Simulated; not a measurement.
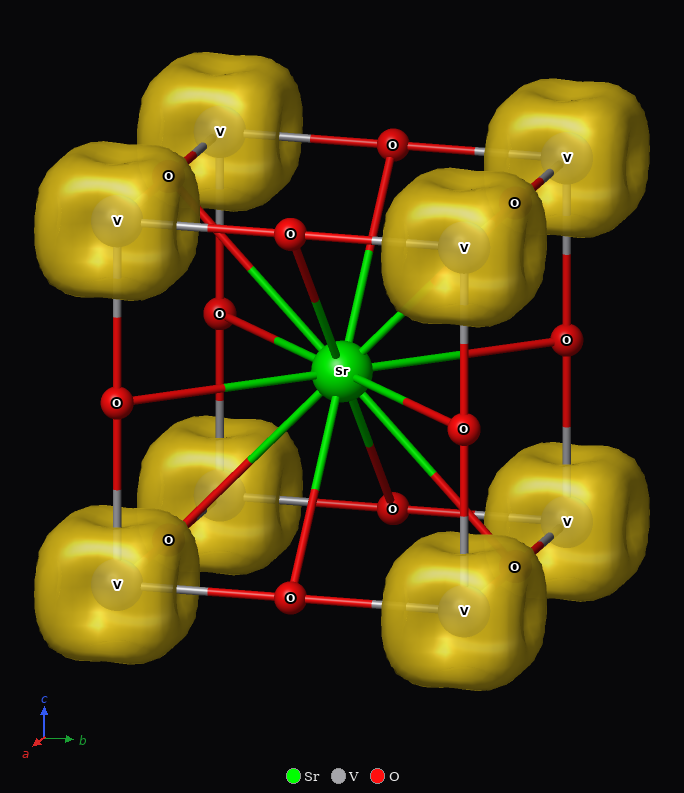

The picture shows: SrVO₃. Isosurfaces of the magnetisation density (up minus down) at +0.04 (yellow) and −0.04 e/Å³ (cyan), seen slightly off an axis. Sticks mark near contacts.

Space group P4/mmm; computed pressure about −4 GPa in this cell; spin-polarised.

Method: Kohn-Sham DFT of a periodic cell, PBE, built-in PAW.

In a PAW calculation such maps are meaningful between the atoms, not at the nuclei.

```xyz
5
Lattice="3.8409 0.0000 0.0000 0.0000 3.8409 0.0000 0.0000 0.0000 3.9945" Properties=species:S:1:pos:R:3 pbc="T T T"
Sr    1.9204    1.9204    1.9973
V     0.0000    0.0000    0.0000
O     0.0000    0.0000    1.9973
O     0.0000    1.9204    0.0000
O     1.9204    0.0000    0.0000
```

### Which atoms carry the moments, and with what signs?

The largest spin moments sit on V: +0.4 μB in one cell of 5 atoms: parallel main moments, as the calculation's own cell holds one site of this kind. The cell of the calculation (5 atoms) carries 0.5 μB of net spin moment. Only one sign reaches the isovalue.

Run time: the PBE single point behind this (5 atoms in its input) needed 6.8 s on 2 threads of Arm Neoverse V1, with a peak memory of 0.38 GiB. The command was `dft run input.yaml --threads 2 --pin off --max-ram 5632MiB --backend cpu --events-out ev --progress --plain --runs-dir out`. The host was shared, so the time is rough. The program was a development build.
